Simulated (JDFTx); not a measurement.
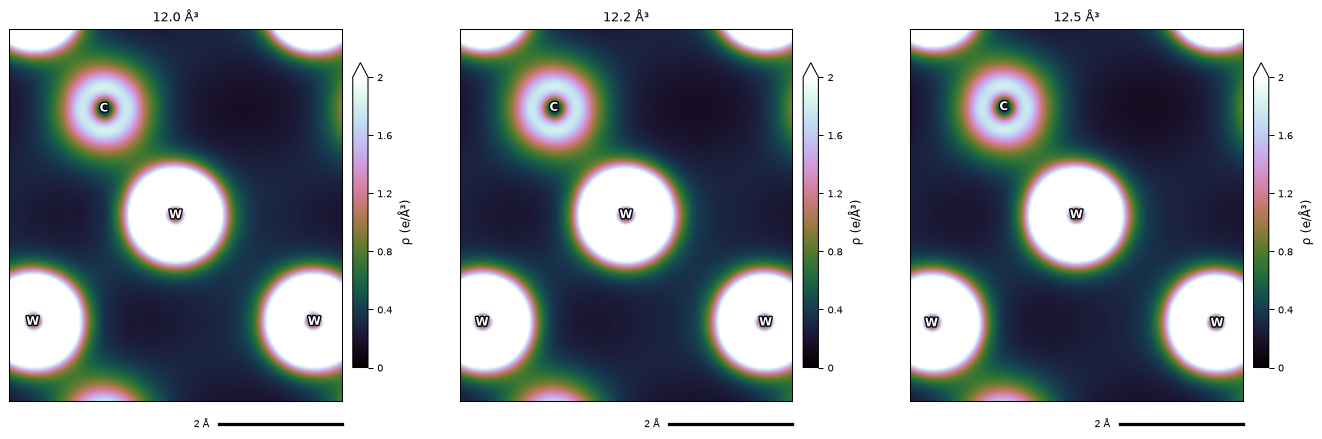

W2C. The valence pseudo-density of cells scaled evenly to different volumes (given per atom above each panel), on the (110) plane of each (indices in the axes of the cell below), at one length scale and on one colour scale.

A structure from a database of computed crystals, not necessarily the ambient phase.

These are results of Kohn-Sham DFT of a periodic cell, PBE, PseudoDojo-SR-PBE-0.5-standard in JDFTx 1.7.0 (patched build), not measurements.

The density is the valence pseudo-density of a pseudopotential calculation; it isn't the true density close to the nuclei.

The largest cell:

```cif
data_structure
_symmetry_space_group_name_H-M 'P 1'
_symmetry_Int_Tables_number 1
_cell_length_a 3.0904
_cell_length_b 3.0904
_cell_length_c 4.7094
_cell_angle_alpha 90.000
_cell_angle_beta 90.000
_cell_angle_gamma 120.000
_cell_volume 38.95
loop_
_atom_site_label
_atom_site_type_symbol
_atom_site_fract_x
_atom_site_fract_y
_atom_site_fract_z
_atom_site_occupancy
W1 W 0.66667 0.33333 0.25367 1
W2 W 0.33333 0.66667 0.74633 1
C1 C 0.00000 0.00000 0.00000 1
```

| volume (Å³/atom) | W–C contact in the plane (Å) | ρ at its midpoint (e/Å³) | pressure (GPa) | 
| --- | --- | --- | --- |
| 11.97 | 2.090 | 0.799 | 21.6 | 
| 12.22 | 2.104 | 0.775 | 13.0 | 
| 12.47 | 2.119 | 0.754 | 5.3 | 
| 12.73 | 2.133 | ? | ? | 
| 12.98 | 2.147 | 0.713 | −7.9 | 

Q: Estimate the missing row, and compare with the calculation.

A: Over the known rows ln ρ falls by 1.98 per Å of W–C distance (a least-squares line), which gives 0.733 e/Å³ at 2.133 Å; the calculation gives 0.733 e/Å³. For the pressure, a straight line in volume between the neighbouring rows gives −1.4 GPa; the calculation gives −1.6.

Time and hardware: 5 timed runs behind this (PBE equation of state; inputs of 3 atoms) needed 2.8 to 2.9 min of wall time each (median 2.9 min), on one thread of Arm Neoverse V2. Launch command: `jdftx -c 1 -i W2C.in -o W2C.out`. The hosts were shared, so the times are rough.
